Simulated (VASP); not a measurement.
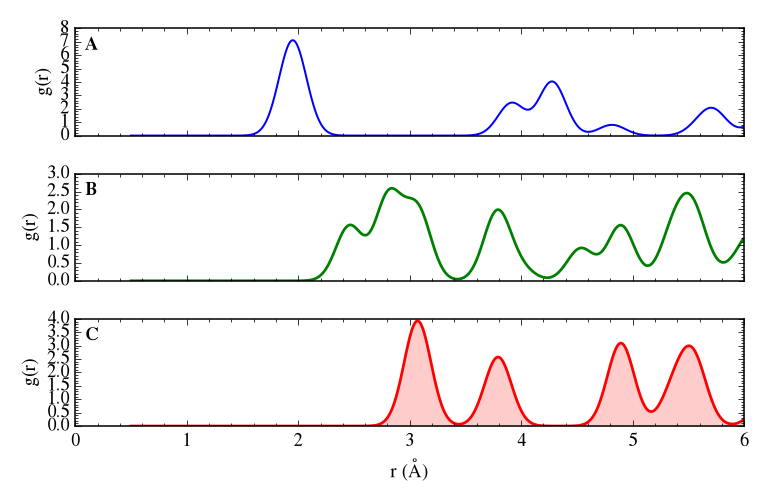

Partial pair correlation functions g(r) computed from the static structure of TiO₂, each distance broadened by a Gaussian of σ = 0.12 Å. Structure used: the end point of a relaxation with VASP Kohn-Sham DFT of a periodic cell, PBE, VASP PAW PBE potentials, hard in VASP.

```
Ti O
1.0
     3.80390    0.00000    0.00000
     0.00000    3.80390    0.00000
     0.00000    0.00000    9.70328
Ti O
4 8
Direct
  0.00000 0.50000 0.25000
  0.00000 0.00000 0.00000
  0.50000 0.00000 0.75000
  0.50000 0.50000 0.50000
  0.50000 0.50000 0.29340
  0.00000 0.50000 0.04340
  0.00000 0.50000 0.45660
  0.00000 0.00000 0.20660
  0.00000 0.00000 0.79340
  0.50000 0.00000 0.54340
  0.50000 0.00000 0.95660
  0.50000 0.50000 0.70660
```

**Which pair of elements belongs to which panel?**

panel A is Ti–O (first distance 1.95 Å); panel B is O–O (first distance 2.47 Å); panel C is Ti–Ti (first distance 3.08 Å).

**Give the first two coordination shells of each pair (distances closer than 0.12 Å counted as one shell; neighbours averaged over all atoms of the first element).**

```json
{"pair": "Ti–O", "first shell (Å)": "1.95–2.00", "neighbours in it": "6 O per Ti", "second shell (Å)": "3.92", "neighbours in the second": "8"}
{"pair": "O–O", "first shell (Å)": "2.47", "neighbours in it": "2 O per O", "second shell (Å)": "2.82", "neighbours in the second": "4"}
{"pair": "Ti–Ti", "first shell (Å)": "3.08", "neighbours in it": "4 Ti per Ti", "second shell (Å)": "3.80", "neighbours in the second": "4"}
```

The PBE cell relaxation behind this (6 atoms in its input) took 61 min of wall time on one MPI rank of AMD EPYC 7571. Command: `mpirun -np 1 vasp_std > vasp.out`. The host was shared with other jobs, which can slow a run.
